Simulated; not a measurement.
## Electronic structure of Si₇Ge in real space

```
Si Ge
1.0
     5.45918   -5.45918    0.00000
     0.00000    5.45918   -5.45918
     5.45918    5.45918    5.45918
Si Ge
21 3
Direct
  0.00000 0.00000 0.23889
  0.66667 0.33333 0.57222
  0.33333 0.66667 0.90555
  0.01096 0.50548 0.00914
  0.67762 0.83881 0.34247
  0.34429 0.17215 0.67581
  0.49452 0.98904 0.00914
  0.16119 0.32238 0.34247
  0.82785 0.65571 0.67581
  0.49452 0.50548 0.00914
  0.16119 0.83881 0.34247
  0.82785 0.17215 0.67581
  0.49256 0.50744 0.25824
  0.15923 0.84077 0.59157
  0.82590 0.17410 0.92490
  0.49256 0.98513 0.25824
  0.15923 0.31846 0.59157
  0.82590 0.65180 0.92490
  0.01487 0.50744 0.25824
  0.68154 0.84077 0.59157
  0.34820 0.17410 0.92490
  0.66667 0.33333 0.31747
  0.33333 0.66667 0.65080
  0.00000 0.00000 0.98414
```

Space group R3m; a cell that goes back to a database of computed crystals (as listed there, or changed since), not necessarily the ambient phase; not relaxed (largest force 0.4 eV/Å).

The calculation used DFT PBEsol, scalar-relativistic, plane waves, PAW.

Core electrons are frozen (PAW), and the valence fields are smoothed inside the atomic spheres.

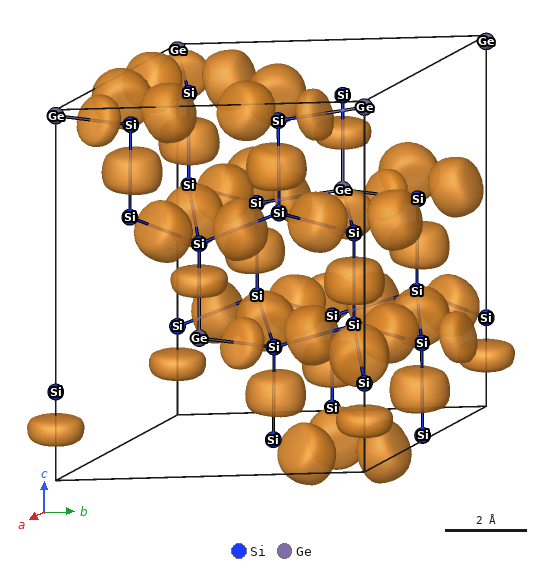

Figure 1. Isosurface of the electron localisation function at 0.75 (orange), seen slightly off an axis. Only the valence region is drawn (cores and ρ < 0.01 e/Å³ removed). Sticks mark near contacts.

Question: Identify the bonds, lone pairs and shells in this picture.

Answer: At this value the surface marks out twelve regions between bonded Ge–Si atoms (shared pairs) and 36 regions between bonded Si–Si atoms (shared pairs), counted in one cell of 24 atoms. Any copies at cell faces, edges or corners count once. Profiles from the grid: Si–Si (2.36 Å): the ELF peaks at about 0.95 between the atoms, as expected for a covalent bond. Si–Ge (2.39 Å): the ELF peaks at about 0.90 between the atoms; a shared electron pair.

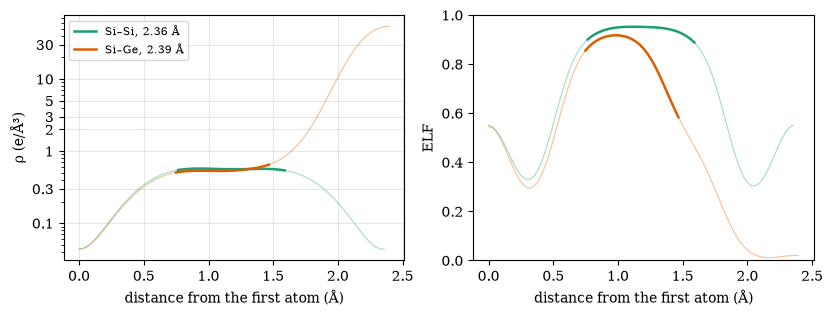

Figure 2. Valence charge density (pseudo) and electron localisation function along straight lines between neighbouring atoms. Thin, pale parts lie inside the atomic spheres.

Question: What kind of bonding do the profiles show?

Answer: Si–Si (2.36 Å): ρ at the midpoint is about 0.56 e/Å³; the ELF peaks at about 0.95 between the atoms (a covalent bond).
Si–Ge (2.39 Å): the density is about 0.54 e/Å³ at the midpoint; the ELF peaks at about 0.90 between the atoms, as expected for a shared electron pair.

Question: Metal or insulator at this level of theory?

Answer: It is gapped, with a Kohn–Sham gap of 0.25 eV on the k-point mesh, an upper bound to the gap of this method.

Time and hardware: the PBEsol single point behind this (8 atoms in its input) took 9.9 s on 2 threads of Arm Neoverse V2, with a peak memory of 0.43 GiB. Command: `dft run input.yaml --threads 2 --pin off --max-ram 5120MiB --backend cpu --events-out ev --progress --plain --runs-dir out`. The host was shared with other jobs. The program was a development build.
